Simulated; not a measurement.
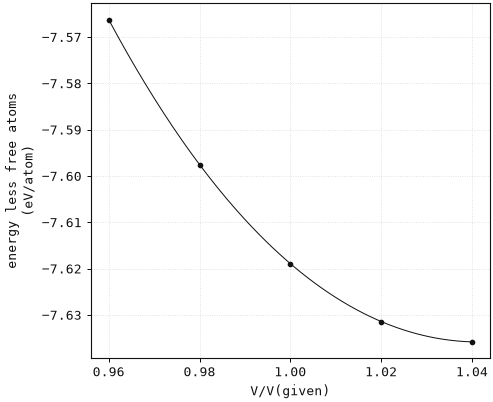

Plotted: energy less free atoms against V/V(given) for ZrPt, space group Pm-3m (No. 221).

The given structure:
```cif
data_structure
_symmetry_space_group_name_H-M 'P 1'
_symmetry_Int_Tables_number 1
_cell_length_a 3.3100
_cell_length_b 3.3100
_cell_length_c 3.3100
_cell_angle_alpha 90.000
_cell_angle_beta 90.000
_cell_angle_gamma 90.000
_cell_volume 36.26
loop_
_atom_site_label
_atom_site_type_symbol
_atom_site_fract_x
_atom_site_fract_y
_atom_site_fract_z
_atom_site_occupancy
Zr1 Zr 0.50000 0.50000 0.50000 1
Pt1 Pt 0.00000 0.00000 0.00000 1
```

Computed with an electronic-structure code: periodic Kohn-Sham DFT of a crystal at fixed atoms, scaled to the stated factor times the given cell; pressure positive in compression, energy less spherical unpolarised free atoms. Level: PBE.

- method: all-electron LAPW
- relativity: scalar
- k mesh: 11×11×11
- occupations: Fermi–Dirac
- smearing width: 0.08 eV
- basis error target: 0.25 (meV/atom)
- nucleus: Gaussian

V(given) is 18.13 Å³/atom.

From this curve and the settings, what does the calculation give for the pressure at the same points?

The pressure falls from 16.2 GPa at V/V(given) 0.96 to 0.3 GPa at 1.04.

```
V/V(given)  pressure (GPa)
      0.96            16.2
      0.98            11.6
      1.00             7.4
      1.02             3.7
      1.04             0.3
```

Keep in mind: no spin-orbit coupling on heavy atoms; the volumes run don't bracket the minimum of the energy, so any equilibrium value is extrapolated.

Time and hardware: 5 timed runs behind this (inputs of 2 atoms) took 42 to 67 s of wall time each (median 44 s), on one thread of Intel Xeon Platinum 8175M (Skylake/Cascade Lake). Launch command: `dft run input.yaml --threads 1 --pin off --max-ram 2048MiB --backend cpu --events-out ev --progress --plain --runs-dir out`. The hosts were shared, and the program was a development build.
